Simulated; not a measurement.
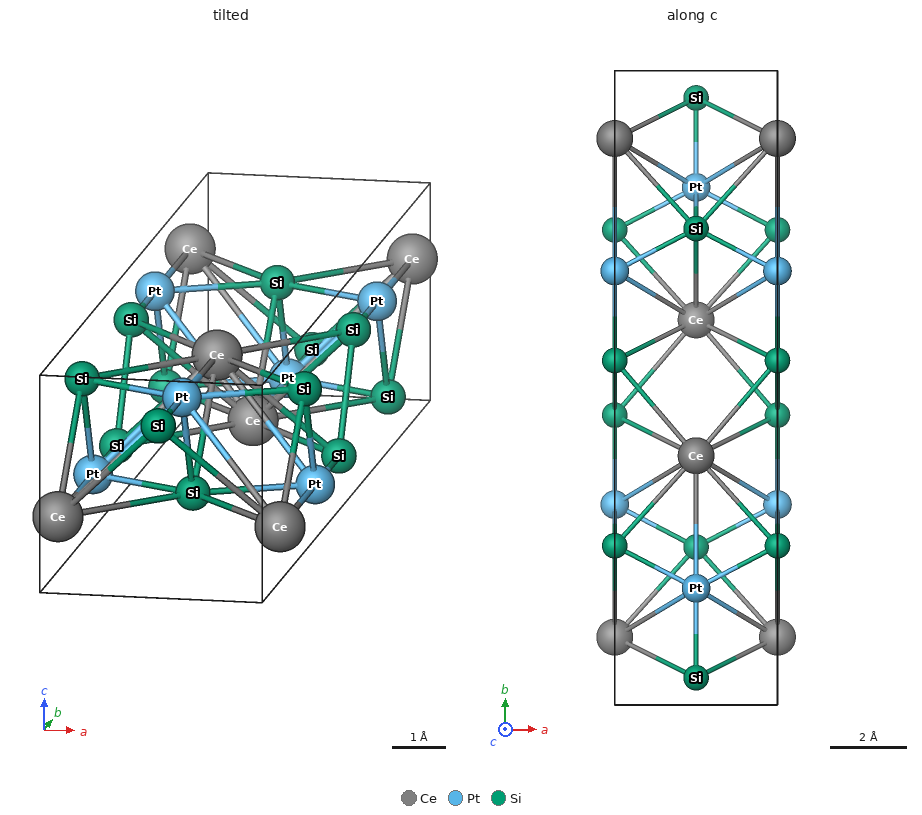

Figure: ball-and-stick view slightly off an axis and along the c axis. Lines trace the edges of the conventional unit cell.

Unit-cell dimensions: a = 4.29 Å, b = 16.72 Å, c = 4.24 Å, α = 90.00°, β = 90.00°, γ = 90.00°.

The bonds drawn are Ce–Pt up to 3.68 Å, Ce–Si up to 4.03 Å, Pt–Si up to 2.99 Å, Si–Si up to 2.58 Å (cut-off distances).

### Work out the formula from the picture.

CeSi₂Pt. The cell holds 4 Ce, 8 Si, 4 Pt, counting shared atoms by their share.

### What is the Bravais lattice?

Base-centred orthorhombic.

### Give the space group.

Cmcm (No. 63), with Ce on 4c, Pt on 4c, Si on 4c and Si on 4c.

Shown is a structure as deposited in the Crystallography Open Database, scaled to 100.1 % of the listed volume, as it stood before any relaxation. An electronic-structure calculation with the program was run on it.

At this level of theory the cell isn't at rest (force components up to 1.6 eV/Å), so its distances can differ from those at equilibrium, the more so the softer the solid.

Time and hardware: the run behind this (8 atoms in its input) needed 89 s on one thread (processor not recorded). The program was a development build.
